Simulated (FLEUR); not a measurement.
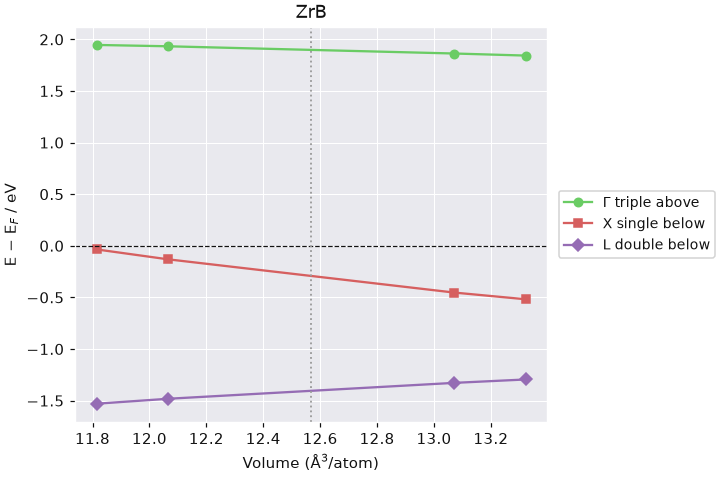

Levels at named k points against volume, from the Fermi level of each run. Each is named by its point, its degeneracy (spin aside) and its side of the Fermi level at the middle volume, where it is the nearest level on that side. One run is left out (dotted line).

System: rocksalt ZrB, space group Fm-3m, 2 atoms in the primitive cell. The cell is scaled at fixed shape and fractional positions; at the middle volume, cubic a = 4.650 Å. FLEUR; AM05, all-electron, no spin polarisation, no spin-orbit coupling, 10×10×10 k mesh, Fermi-Dirac smearing of 0.05 eV.

```csv
volume,Γ triple above (eV),X single below (eV),L double below (eV)
11.81 Å³/atom,1.95,−0.04,−1.53
12.07 Å³/atom,1.93,−0.13,−1.48
13.07 Å³/atom,1.86,−0.45,−1.33
13.32 Å³/atom,1.84,−0.52,−1.29
```

**Estimate the levels at 12.57 Å³/atom.**

Fits against the logarithm of the volume give +1.90 eV for Γ triple above, −0.29 eV for X single below and −1.41 eV for L double below. The run gives +1.90, −0.30 and −1.40 eV; the largest miss is 0.02 eV.

The Fermi level is that of this mesh and smearing.

Timing: 5 timed runs behind this (AM05 equation of state; inputs of 2 atoms) took 25 to 27 s of wall time each (median 25 s), on one thread of Arm Neoverse V2. Launch command: `inpgen -f crystal.txt -profile fastHighL; fleur_MPI`. The hosts were shared, so the times are rough.
